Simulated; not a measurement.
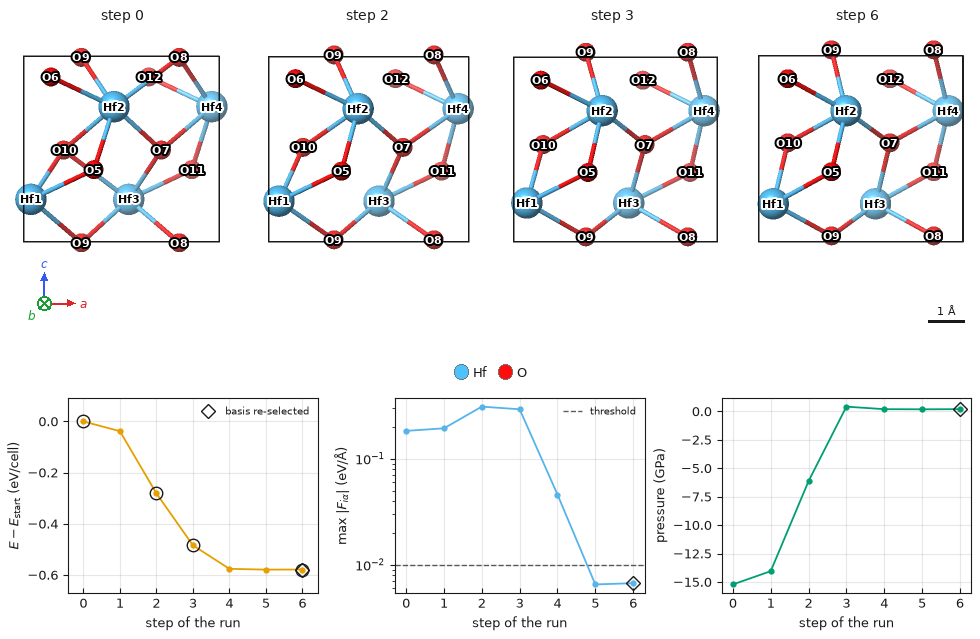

Frames of a relaxation of crystalline HfO2 (set up in Pca2_1), marked on the history of the run. Style: ball-and-stick. Shown: the cell of the calculation, along the b axis.

Case: volume × 1.10, shape and atoms relaxed.

Computed with an electronic-structure code, DFT r2SCAN, scalar-relativistic, plane waves, PAW.

Input file:
```yaml
crystal:
  lattice:
    - [5.4908452917, 0.0, 0.0]
    - [0.0, 5.142374463, 0.0]
    - [0.0, 0.0, 5.2022673642]
  atoms:
    - { symbol: Hf, position: [0.0375178482, 0.2618156643, 0.2289351407] }
    - { symbol: Hf, position: [0.4624821518, 0.2618156643, 0.7289351407] }
    - { symbol: Hf, position: [0.5375178482, 0.7381843357, 0.2289351407] }
    - { symbol: Hf, position: [0.9624821518, 0.7381843357, 0.7289351407] }
    - { symbol: O, position: [0.3598863362, 0.0534580212, 0.3891955539] }
    - { symbol: O, position: [0.1401136638, 0.0534580212, 0.8891955539] }
    - { symbol: O, position: [0.7042464999, 0.479707531, 0.4948693054] }
    - { symbol: O, position: [0.7957535001, 0.479707531, 0.9948693054] }
    - { symbol: O, position: [0.2957535001, 0.520292469, 0.9948693054] }
    - { symbol: O, position: [0.2042464999, 0.520292469, 0.4948693054] }
    - { symbol: O, position: [0.8598863362, 0.9465419788, 0.3891955539] }
    - { symbol: O, position: [0.6401136638, 0.9465419788, 0.8891955539] }
basis:
  ecutwfc: 500
kpoints:
  mp_grid: { grid: [6, 6, 6] }
hamiltonian:
  xc: r2scan
scf:
  occupations: { method: gaussian, width: 0.02 }
output:
  forces: true
  stress: true
  eigenvalues: true
relax:
  adjacent_minimum: "off"
  f_tol: 0.01
  max_steps: 30
  cell: { stress_tol: 0.1, fix: [volume] }
```

Launched with:
```bash
dft run input.yaml --threads 4 --pin off --max-ram 10240MiB --backend cpu --events-out ev --progress --plain --runs-dir out
```

Question: Describe the path.

Answer: The energy falls by 0.579 eV per cell of the calculation in 5 accepted moves (6 points after the start). Largest force component: 0.18 eV/Å at the start, 0.0067 eV/Å at the end. The pressure goes from −15.21 to 0.20 GPa. At 1 point the geometry stayed and the basis and grid were re-selected for the new cell (energy shift of 0.4 meV per cell of the calculation at most each time). The largest moves relative to the cell, 0.46 Å, are those of O7, O8, O9 and O10. O10 goes along [−3 −2 2]. By element the largest moves are O 0.46 Å, Hf 0.24 Å. The drawn cell changes at constant volume: a 5.491 → 5.736 Å (+4.5 %), b 5.142 → 4.905 Å (−4.6 %), c 5.202 → 5.220 Å (+0.3 %). Some distances before and after: Hf1–O7 2.553 → 3.285 Å, Hf1–Hf2 3.494 → 3.315 Å, Hf1–O9 2.293 → 2.169 Å, Hf1–O8 2.121 → 2.036 Å. Among the angles between lasting bonds that change: O7–Hf3–O12 137.4° → 157.3°, O5–Hf3–O7 115.5° → 96.2°, Hf1–O8–Hf3 112.8° → 127.6°. The space group (tolerance 0.01 Å) goes from Pca2_1 (No. 29) to Pbcn (No. 60). The run took 3.2 min on 4 threads of Oxide Virtual Turin-like Processor (Zen 5) (shared host), peak memory 1.4 GiB. Energy changes below include the shifts from bases selected anew. From step 0 to 2: O atoms move most (0.22 Å), energy −0.281 eV per cell of the calculation. From step 2 to 3: O atoms move most (0.20 Å), energy −0.203 eV per cell of the calculation. From step 3 to 6: O atoms move most (0.08 Å), energy −94.6 meV per cell of the calculation.

```csv
step,"E − E(0), meV/atom","largest force component, eV/Å","pressure, GPa",note
0,0.00,0.1830,-15.21,
1,-3.16,0.1935,-14.04,
2,-23.41,0.3098,-6.13,
3,-40.34,0.2926,0.42,
4,-48.00,0.0459,0.19,
5,-48.26,0.0065,0.18,
6,-48.22,0.0067,0.20,"same geometry, new basis"
```
